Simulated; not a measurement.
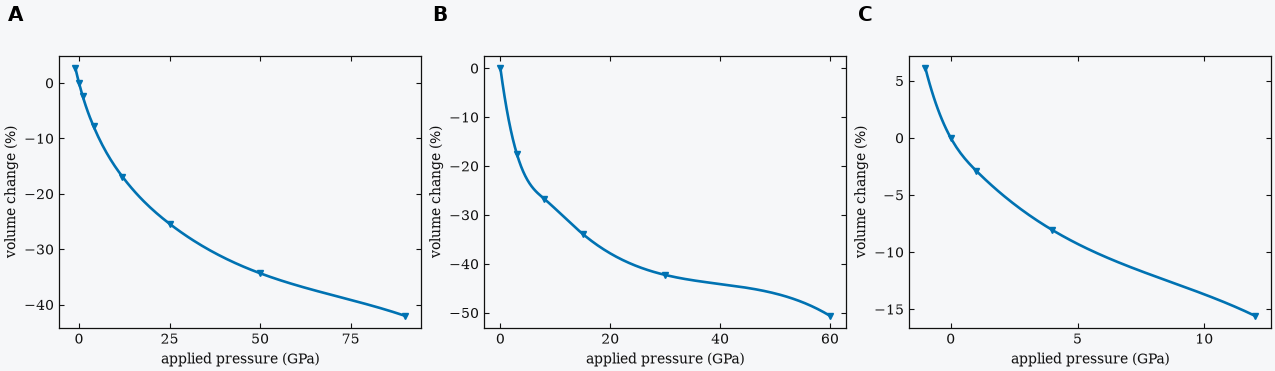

Each panel shows the volume change against applied pressure for one of these solids: Cs₂O, R-3m (No. 166), 33.7 Å³/atom; LiHg, Pm-3m (No. 221), 17.3 Å³/atom; TaSeS, P3m1 (No. 156), 20.0 Å³/atom.

Method: volume, enthalpy and cell of a crystal along a series of hydrostatic pressures at zero temperature, keeping its symmetry; changes are against the given cell; the k mesh follows the cell and the gap; plane waves with PAW datasets, Γ-centred k mesh; energies extrapolated to zero smearing. Level: PBEsol, no spin polarisation.

Which panel belongs to which solid?

Answer. A is LiHg (volume change from −42.02 % to 2.66 %); B is Cs₂O (volume change from −50.63 % to 0.00 %); C is TaSeS (volume change from −15.58 % to 6.10 %).

For Cs₂O, limits of the calculation: odd k mesh can miss points on the zone edge.

For LiHg, limits of the calculation: far from the equilibrium volume.

For TaSeS, limits of the calculation: no spin polarisation, a magnetic state may lie lower; odd electron count without spin.

Time and hardware: 19 timed runs behind this (inputs of 2 to 3 atoms) took 12 s to 5.1 min of wall time each (median 21 s), on one thread of Intel Xeon at 2.5 GHz (Skylake/Cascade Lake), where recorded. Some hosts were shared, and the program was a development build.
